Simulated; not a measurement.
Consider LiNbO3.

```yaml
crystal:
  lattice:
    - [-2.57917, 4.46726, 0.00000]
    - [5.15834, 0.00000, 0.00000]
    - [0.00000, 0.00000, -14.20820]
  atoms:
    - { symbol: Li, position: [0.66667, 0.33333, 0.95433] }
    - { symbol: Li, position: [0.00000, 0.00000, 0.62100] }
    - { symbol: Li, position: [0.33333, 0.66667, 0.28767] }
    - { symbol: Li, position: [0.66667, 0.33333, 0.71233] }
    - { symbol: Li, position: [0.00000, 0.00000, 0.37900] }
    - { symbol: Li, position: [0.33333, 0.66667, 0.04567] }
    - { symbol: Nb, position: [0.00000, 0.00000, 0.85430] }
    - { symbol: Nb, position: [0.33333, 0.66667, 0.52097] }
    - { symbol: Nb, position: [0.66667, 0.33333, 0.18763] }
    - { symbol: Nb, position: [0.33333, 0.66667, 0.81237] }
    - { symbol: Nb, position: [0.66667, 0.33333, 0.47903] }
    - { symbol: Nb, position: [0.00000, 0.00000, 0.14570] }
    - { symbol: O, position: [0.01300, 0.30800, 0.76200] }
    - { symbol: O, position: [0.34633, 0.97467, 0.42867] }
    - { symbol: O, position: [0.67967, 0.64133, 0.09533] }
    - { symbol: O, position: [0.29500, 0.98700, 0.76200] }
    - { symbol: O, position: [0.62833, 0.65367, 0.42867] }
    - { symbol: O, position: [0.96167, 0.32033, 0.09533] }
    - { symbol: O, position: [0.69200, 0.70500, 0.76200] }
    - { symbol: O, position: [0.02533, 0.37167, 0.42867] }
    - { symbol: O, position: [0.35867, 0.03833, 0.09533] }
    - { symbol: O, position: [0.32033, 0.35867, 0.90467] }
    - { symbol: O, position: [0.65367, 0.02533, 0.57133] }
    - { symbol: O, position: [0.98700, 0.69200, 0.23800] }
    - { symbol: O, position: [0.03833, 0.67967, 0.90467] }
    - { symbol: O, position: [0.37167, 0.34633, 0.57133] }
    - { symbol: O, position: [0.70500, 0.01300, 0.23800] }
    - { symbol: O, position: [0.64133, 0.96167, 0.90467] }
    - { symbol: O, position: [0.97467, 0.62833, 0.57133] }
    - { symbol: O, position: [0.30800, 0.29500, 0.23800] }
```

Space group R-3; not relaxed (largest force 1.3 eV/Å); computed pressure about 9 GPa in this cell.

Theory: DFT, PAW plane waves, r2SCAN.

### What will maps of the electron localisation function show?

Nb–O (1.90 Å): the ELF peaks at about 0.80 in the valence shell of O, 0.6 Å from its nucleus, and drops to about 0.30 between the two atoms; no shared electron pair shows on this line.
Li–O (1.98 Å): the ELF peaks at about 0.85 in the valence shell of O, 0.6 Å from its nucleus, and falls to about 0 next to Li (a largely ionic contact).
Nb–O (2.04 Å): the ELF peaks at about 0.80 in the valence shell of O, 0.6 Å from its nucleus, and drops to about 0.20 between the two atoms; no localised pair shows between them.

### Metal or insulator at this level of theory?

It is gapped, with a Kohn–Sham gap of 4.3 eV at the computed k-points (the band edges may lie off the mesh, which would make the gap smaller).

### What Bader charges does the calculation give?

Electrons move from Li and Nb towards O. Bader charges: Li +0.92, Nb +2.84 and O −1.25 e.

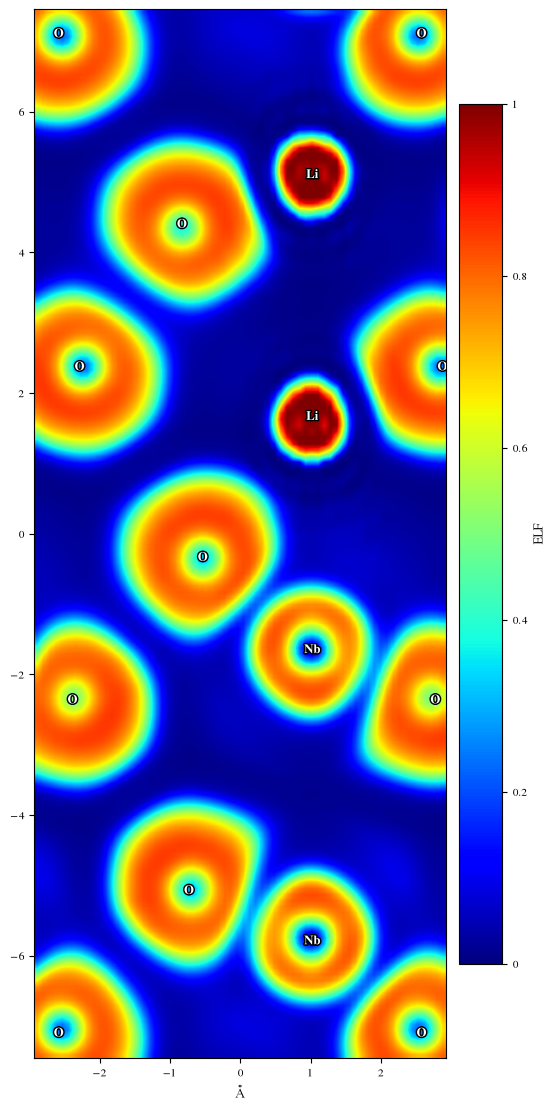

Computed electron localisation function on the (100) plane of the conventional cell. 

In a PAW calculation such maps are meaningful between the atoms, not at the nuclei.

The run behind this (10 atoms in its input) took 2.1 min on one thread (processor not recorded). The program was a development build.
